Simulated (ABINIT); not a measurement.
**Single-point calculation, with input and output: SnSe**

- system: SnSe (Fm-3m, 2 atoms in the cell)
- method: Kohn-Sham DFT of a periodic cell, LDA, PseudoDojo NC SR LDA v0.4.1 standard, no spin polarisation (ABINIT 10.8.3)

The structure derives from an entry of the Crystallography Open Database.

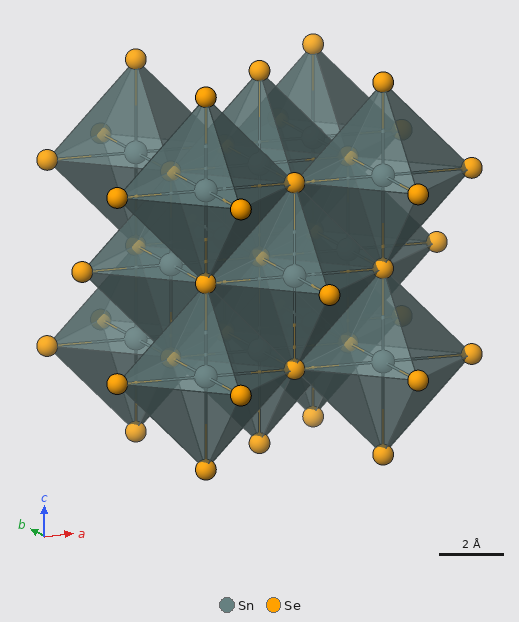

Figure 1. The input geometry (polyhedral view of the cell 4 times as large as that of the calculation, set on its symmetry axes, seen slightly off an axis; polyhedra are completed across the faces of the cell). An atom can appear more than once, as a periodic image.

## Results in brief

- outcome: converged
- space group (tolerance 0.01 Å): Fm-3m (225)
- electrons treated: 30
- free energy: −5436.6079 eV
- Fermi energy: 4.836 eV
- gap on the k-point mesh: 0.60 eV
- pressure: −3.79 GPa
- largest force (length of the vector): under 0.001 eV/Å
- hardware: 4 threads of Arm Neoverse V1, 24 GiB of memory available, shared host
- wall time: 14 s (CPU time 56 s)
- peak memory: 0.32 GiB

## The input
```
pp_dirpath "./"
pseudos "Sn.upf, Se.upf"

acell 4.2567828227 4.2567828227 4.2567828227 Angstrom
rprim
     0.0000000000     0.7071067812     0.7071067812
     0.7071067812     0.0000000000     0.7071067812
     0.7071067812     0.7071067812     0.0000000000
ntypat 2
znucl 50 34
natom 2
typat 1 2
xred
     0.0000000000     0.0000000000     0.0000000000
     0.5000000000     0.5000000000     0.5000000000

ecut 40.0

kptopt 1
ngkpt 6 6 6
nshiftk 1
shiftk 0.0 0.0 0.0

ixc 7

nband 19
occopt 3
tsmear 0.05 eV

nstep 100
tolvrs 1.0e-10

iomode 3
prtwf 0
prtden 0
prteig 0
prtebands 0
enunit 1
```

Launched with:
```bash
mpirun --bind-to none -np 4 abinit run.abi > log 2>&1
```

## Log
```
.Version 10.8.3 of ABINIT
 Symmetries : space group Fm -3 m (#225); Bravais cF (face-center cubic)
================================================================================
 Values of the parameters that define the memory need of the present run
     intxc =       0    ionmov =       0      iscf =       7    lmnmax =       6
     lnmax =       6     mgfft =      48  mpssoang =       3    mqgrid =    3001
     natom =       2  nloc_mem =       1    nspden =       1   nspinor =       1
    nsppol =       1      nsym =      48    n1xccc =    2501    ntypat =       2
    occopt =       3   xclevel =       1
       mpw =        4471          nfft =      110592          nkpt =          16
================================================================================
================================================================================

--------------------------------------------------------------------------------
------------- Echo of variables that govern the present computation ------------
--------------------------------------------------------------------------------
 -outvars: echo values of preprocessed input variables --------
            acell      8.0441537124E+00  8.0441537124E+00  8.0441537124E+00 Bohr
              amu      1.18710000E+02  7.89600000E+01
             ecut      4.00000000E+01 Hartree
           enunit           1
              ixc           7
         kptrlatt        6    0    0      0    6    0      0    0    6
          kptrlen      4.82649223E+01
            natom           2
            nband          19
            ngfft          48      48      48
             nkpt          16
            nstep         100
             nsym          48
           ntypat           2
           occopt           3
           prtden           0
        prtebands           0
           prteig           0
            prtwf           0
            rprim      0.0000000000E+00  7.0710678120E-01  7.0710678120E-01
                       7.0710678120E-01  0.0000000000E+00  7.0710678120E-01
                       7.0710678120E-01  7.0710678120E-01  0.0000000000E+00
          spgroup         225
           tolvrs      1.00000000E-10
           tsmear      1.83746611E-03 Hartree
            typat      1  2
           xangst      0.0000000000E+00  0.0000000000E+00  0.0000000000E+00
                       3.0100000000E+00  3.0100000000E+00  3.0100000000E+00
            xcart      0.0000000000E+00  0.0000000000E+00  0.0000000000E+00
                       5.6880756390E+00  5.6880756390E+00  5.6880756390E+00
             xred      0.0000000000E+00  0.0000000000E+00  0.0000000000E+00
                       5.0000000000E-01  5.0000000000E-01  5.0000000000E-01
            znucl       50.00000   34.00000

================================================================================

 chkinp: Checking input parameters for consistency.

================================================================================
== DATASET  1 ==================================================================

--- !DatasetInfo
iteration_state: {dtset: 1, }
dimensions: {natom: 2, nkpt: 16, mband: 19, nsppol: 1, nspinor: 1, nspden: 1, mpw: 4471, }
cutoff_energies: {ecut:  40.0, pawecutdg:  -1.0, }
electrons: {nelect:   3.00000000E+01, charge:   0.00000000E+00, occopt:   3.00000000E+00, tsmear:   1.83746611E-03, }
meta: {optdriver: 0, ionmov: 0, optcell: 0, iscf: 7, paral_kgb: 0, }
...

 Exchange-correlation functional for the present dataset will be:
  LDA: Perdew-Wang 92 LSD fit to Ceperley-Alder data - ixc=7
  J.P.Perdew and Y.Wang, PRB 45, 13244 (1992)

 Real(R)+Recip(G) space primitive vectors, cartesian coordinates (Bohr,Bohr^-1):
 R(1)=  0.0000000  5.6880756  5.6880756  G(1)= -0.0879032  0.0879032  0.0879032
 R(2)=  5.6880756  0.0000000  5.6880756  G(2)=  0.0879032 -0.0879032  0.0879032
 R(3)=  5.6880756  5.6880756  0.0000000  G(3)=  0.0879032  0.0879032 -0.0879032
 Unit cell volume ucvol=  3.6806632E+02 bohr^3
 Angles (23,13,12)=  6.00000000E+01  6.00000000E+01  6.00000000E+01 degrees

 getcut: wavevector=  0.0000  0.0000  0.0000  ngfft=  48  48  48
         ecut(hartree)=     40.000   => boxcut(ratio)=   2.09588

--- Pseudopotential description ------------------------------------------------
- pspini: atom type   1  psp file is ./Sn.upf
12 -1012 2 -1 1608                            pspcod,pspxc,lmax,lloc,mmax
     nproj     2     2     2

- pspini: atom type   2  psp file is ./Se.upf
12 -1012 2 -1 1198                            pspcod,pspxc,lmax,lloc,mmax
     nproj     2     2     2

   1.82573548E+03                                ecore*ucvol(ha*bohr**3)
--------------------------------------------------------------------------------

================================================================================

--- !BeginCycle
iteration_state: {dtset: 1, }
solver: {iscf: 7, nstep: 100, nline: 4, wfoptalg: 0, }
tolerances: {tolvrs: 1.00E-10, }
...

     iter   Etot(hartree)      deltaE(h)  residm     vres2
 ETOT  1  -198.80015080899    -1.988E+02 9.126E-01 8.914E+01
 ETOT  2  -199.78949468446    -9.893E-01 1.197E-02 1.378E+01
 ETOT  3  -199.79163284133    -2.138E-03 1.451E-02 1.258E-01
 ETOT  4  -199.79165075837    -1.792E-05 1.911E-03 2.711E-02
 ETOT  5  -199.79165469402    -3.936E-06 1.441E-03 2.175E-03
 ETOT  6  -199.79165497645    -2.824E-07 6.819E-05 4.025E-05
 ETOT  7  -199.79165498297    -6.513E-09 8.168E-05 6.733E-07
 ETOT  8  -199.79165498304    -7.179E-11 1.883E-05 2.329E-08
 ETOT  9  -199.79165498305    -1.586E-11 4.657E-05 7.343E-10
 ETOT 10  -199.79165498304     1.282E-11 1.063E-05 1.036E-13

 At SCF step   10       vres2   =  1.04E-13 < tolvrs=  1.00E-10 =>converged.

 Cartesian components of stress tensor (hartree/bohr^3)
  sigma(1 1)=  1.28832082E-04  sigma(3 2)=  0.00000000E+00
  sigma(2 2)=  1.28832082E-04  sigma(3 1)=  0.00000000E+00
  sigma(3 3)=  1.28832082E-04  sigma(2 1)=  0.00000000E+00

--- !ResultsGS
iteration_state: {dtset: 1, }
comment   : Summary of ground state results
lattice_vectors:
- [  0.0000000,   5.6880756,   5.6880756, ]
- [  5.6880756,   0.0000000,   5.6880756, ]
- [  5.6880756,   5.6880756,   0.0000000, ]
lattice_lengths: [   8.04415,    8.04415,    8.04415, ]
lattice_angles: [ 60.000,  60.000,  60.000, ] # degrees, (23, 13, 12)
lattice_volume:   3.6806632E+02
convergence: {deltae:  1.282E-11, res2:  1.036E-13, residm:  1.063E-05, diffor: null, }
etotal    :  -1.99791655E+02
entropy   :   0.00000000E+00
fermie    :   1.77728990E-01
cartesian_stress_tensor: # hartree/bohr^3
- [  1.28832082E-04,   0.00000000E+00,   0.00000000E+00, ]
- [  0.00000000E+00,   1.28832082E-04,   0.00000000E+00, ]
- [  0.00000000E+00,   0.00000000E+00,   1.28832082E-04, ]
pressure_GPa:  -3.7904E+00
xred      :
- [  0.0000E+00,   0.0000E+00,   0.0000E+00, Sn]
- [  5.0000E-01,   5.0000E-01,   5.0000E-01, Se]
cartesian_forces: # hartree/bohr
- [ -0.00000000E+00,  -0.00000000E+00,  -0.00000000E+00, ]
- [ -0.00000000E+00,  -0.00000000E+00,  -0.00000000E+00, ]
force_length_stats: {min:   0.00000000E+00, max:   0.00000000E+00, mean:   0.00000000E+00, }
...

 Integrated electronic density in atomic spheres:
 ------------------------------------------------
 Atom  Sphere_radius  Integrated_density
    1        2.00000         10.52065516
    2        2.00000         13.19201214
================================================================================

 ----iterations are completed or convergence reached----

 Mean square residual over all n,k,spin=   48.033E-09; max=  10.634E-06
 reduced coordinates (array xred) for    2 atoms
       0.000000000000      0.000000000000      0.000000000000
       0.500000000000      0.500000000000      0.500000000000
 rms dE/dt=  0.0000E+00; max dE/dt=  0.0000E+00; dE/dt below (all hartree)
    1       0.000000000000      0.000000000000      0.000000000000
    2       0.000000000000      0.000000000000      0.000000000000

 cartesian coordinates (angstrom) at end:
    1      0.00000000000000     0.00000000000000     0.00000000000000
    2      3.01000000002685     3.01000000002685     3.01000000002685

 cartesian forces (hartree/bohr) at end:
    1     -0.00000000000000    -0.00000000000000    -0.00000000000000
    2     -0.00000000000000    -0.00000000000000    -0.00000000000000
 frms,max,avg= 0.0000000E+00 0.0000000E+00   0.000E+00  0.000E+00  0.000E+00 h/b

 cartesian forces (eV/Angstrom) at end:
    1     -0.00000000000000    -0.00000000000000    -0.00000000000000
    2     -0.00000000000000    -0.00000000000000    -0.00000000000000
 frms,max,avg= 0.0000000E+00 0.0000000E+00   0.000E+00  0.000E+00  0.000E+00 e/A
 length scales=  8.044153712372  8.044153712372  8.044153712372 bohr
              =  4.256782822700  4.256782822700  4.256782822700 angstroms
 Fermi (or HOMO) energy (eV) =   4.83625   Average Vxc (eV)= -10.39258
 Eigenvalues (   eV  ) for nkpt=  16  k points:
 kpt#   1, nband= 19, wtk=  0.00463, kpt=  0.0000  0.0000  0.0000 (reduced coord)
 -43.21671  -43.21671  -43.21529  -43.21529  -43.21529  -16.83510  -16.83510  -16.83384
 -16.83384  -16.83384   -9.27101   -0.60381    2.47183    2.47183    2.47183    8.85447
   8.85447    8.85447   10.52695
 prteigrs : prtvol=0 or 1, do not print more k-points.

--- !EnergyTerms
iteration_state     : {dtset: 1, }
comment             : Components of total free energy in Hartree
kinetic             :  1.25091713168903E+02
hartree             :  5.37008453245390E+01
xc                  : -4.55285544134062E+01
Ewald energy        : -1.12540609179835E+02
psp_core            :  4.96034371129696E+00
local_psp           : -1.52301685058349E+02
non_local_psp       : -7.31737061587743E+01
internal            : -1.99791652605626E+02
'-kT*entropy'       : -2.37741428691803E-06
total_energy        : -1.99791654983040E+02
total_energy_eV     : -5.43660789246728E+03
band_energy         : -2.24323917467994E+01
...

 Cartesian components of stress tensor (hartree/bohr^3)
  sigma(1 1)=  1.28832082E-04  sigma(3 2)=  0.00000000E+00
  sigma(2 2)=  1.28832082E-04  sigma(3 1)=  0.00000000E+00
  sigma(3 3)=  1.28832082E-04  sigma(2 1)=  0.00000000E+00

-Cartesian components of stress tensor (GPa)         [Pressure= -3.7904E+00 GPa]
- sigma(1 1)=  3.79037071E+00  sigma(3 2)=  0.00000000E+00
- sigma(2 2)=  3.79037071E+00  sigma(3 1)=  0.00000000E+00
- sigma(3 3)=  3.79037071E+00  sigma(2 1)=  0.00000000E+00

== END DATASET(S) ==============================================================
================================================================================

 -outvars: echo values of variables after computation  --------
            acell      8.0441537124E+00  8.0441537124E+00  8.0441537124E+00 Bohr
           etotal     -1.9979165498E+02
            fcart     -0.0000000000E+00 -0.0000000000E+00 -0.0000000000E+00
                      -0.0000000000E+00 -0.0000000000E+00 -0.0000000000E+00
            rprim      0.0000000000E+00  7.0710678120E-01  7.0710678120E-01
                       7.0710678120E-01  0.0000000000E+00  7.0710678120E-01
                       7.0710678120E-01  7.0710678120E-01  0.0000000000E+00
           strten      1.2883208170E-04  1.2883208170E-04  1.2883208170E-04
                       0.0000000000E+00  0.0000000000E+00  0.0000000000E+00
           xangst      0.0000000000E+00  0.0000000000E+00  0.0000000000E+00
                       3.0100000000E+00  3.0100000000E+00  3.0100000000E+00
             xred      0.0000000000E+00  0.0000000000E+00  0.0000000000E+00
                       5.0000000000E-01  5.0000000000E-01  5.0000000000E-01
 Calculation completed.
```
